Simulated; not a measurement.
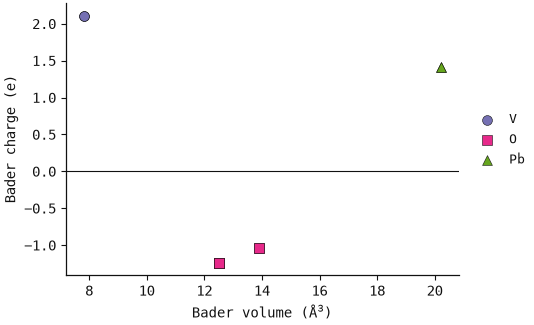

The picture comes from a calculation with the program.

Bader charges of the atoms (positive: electrons lost), against the volumes of their basins.

This input was run:

```
crystal:
  lattice:
    - [3.79044994, 3.79044994, 0.0]
    - [0.0, 3.79044994, 4.66025124]
    - [3.79044994, 0.0, 4.66025124]
  atoms:
    - { symbol: Pb, position: [0.0, 0.0, 0.0] }
    - { symbol: Pb, position: [0.5, 0.5, 0.5] }
    - { symbol: V, position: [0.2166, 0.2834, 0.2834], spin: 2.0 }
    - { symbol: V, position: [0.7166, 0.7834, 0.7834], spin: -2.0 }
    - { symbol: O, position: [0.3949, 0.1051, 0.1051] }
    - { symbol: O, position: [0.8949, 0.6051, 0.6051] }
    - { symbol: O, position: [0.40555, 0.59445, 0.09445] }
    - { symbol: O, position: [0.90555, 0.09445, 0.59445] }
    - { symbol: O, position: [0.40555, 0.09445, 0.59445] }
    - { symbol: O, position: [0.90555, 0.59445, 0.09445] }
kpoints:
  mp_grid: { grid: [5, 5, 5], shift: [0, 0, 0] }
  band_path:
    path:
      - [0.0, 0.0, 0.0]
      - [0.5, 0.5, 0.0]
      - [1.0, 0.5, 0.5]
      - [0.0, 0.0, 0.0]
      - [0.0, 0.5, 0.5]
      - [0.5, 1.0, 0.5]
      - [1.0, 1.0, 1.0]
      - [0.0, 0.5, 0.5]
      - [0.5, 0.5, 0.0]
      - [0.5, 1.0, 0.5]
      - [1.0, 0.5, 0.5]
    npoints: 6
magnetization:
  spin_polarized: true
scf:
  occupations: { method: cold, width: 0.0373 }
  lower_state_search: "off"
  max_iter: 200
hamiltonian:
  pseudopotentials: { kind: paw }
  xc: r2scan
basis:
  ecutwfc: 500
  fft_grid_basis: typed
output:
  forces: true
  stress: true
  eigenvalues: true
  bader: true
  populations: true
  elf: true
  write_potential: true
  volumetric_format: npy
  dos:
    e_range: [-12, 8]
    de: 0.05
    projected: { site_lists: { O: [O], Pb: [Pb], V: [V] } }
checkpoint:
  read: saved_state
```

### Which way does charge flow, and how much?

The Bader charges are V +2.11 e, Pb +1.41 e and O from −1.24 to −1.04 e. Summed over the cell, V gives up most (4.2 e) and O takes most (7.0 e).

### Which atoms take the most room?

Pb has the largest basins, 20.2 Å³ on average, and V the smallest, 7.8 Å³.

The atoms aren't at rest in this cell (largest force 0.7 eV/Å), so the relaxed material can differ. Spin-orbit coupling is left out, which matters for Pb.

Time and hardware: the run behind this (10 atoms in its input) took 2.1 min of wall time on 2 threads (processor not recorded). The program was a development build.
